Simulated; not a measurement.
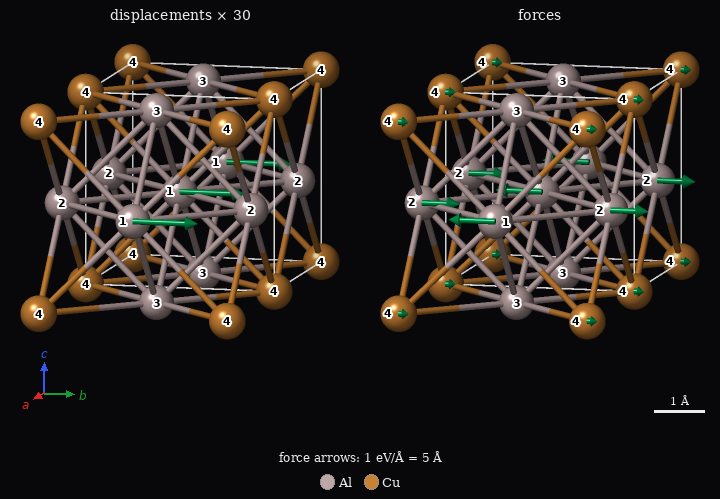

Left: a symmetric starting cell of Al3Cu, with green arrows for the displacements applied to it. Right: the displaced structure with the computed forces. A ball-and-stick model of the cell of the calculation, repeated 2 × 1 × 1 with one cell outlined, seen slightly off an axis.

These are results of an electronic-structure code, DFT PBEsol, scalar-relativistic, plane waves, PAW, not measurements. (plane-wave cutoff 420 eV; k-point mesh 10 × 10 × 10; occupations gaussian; smearing width 0.1 eV; no spin polarisation)

Where do the forces point?

A single atom, Al1, is moved by 0.05 Å along +b. No relaxation follows. The starting cell wasn't computed here and needn't be at equilibrium, so the pressure needn't be due to the change alone. Near-neighbour distances before and after: Al–Cu 2.775 → 2.743 to 2.807 Å, Al–Al 2.775 → 2.743 to 2.807 Å. The space group (tolerance 0.01 Å) goes from Pm-3m (No. 221) to Pmm2 (No. 25). The pressure is −2.3 GPa (not all of it need come from the change, since the unchanged cell can be under pressure at this level too). The largest force is 0.19 eV/Å, on Al1, along −b. The forces mostly point back along the displacements (cosine −0.77).

Cost: the PBEsol single point behind this (4 atoms in its input) took 12 s of wall time on one thread (processor not recorded). Launch command: `dft run input.yaml --threads 1 --pin off --max-ram 1331MiB --backend cpu --events-out ev --progress --plain --runs-dir out`. The program was a development build.
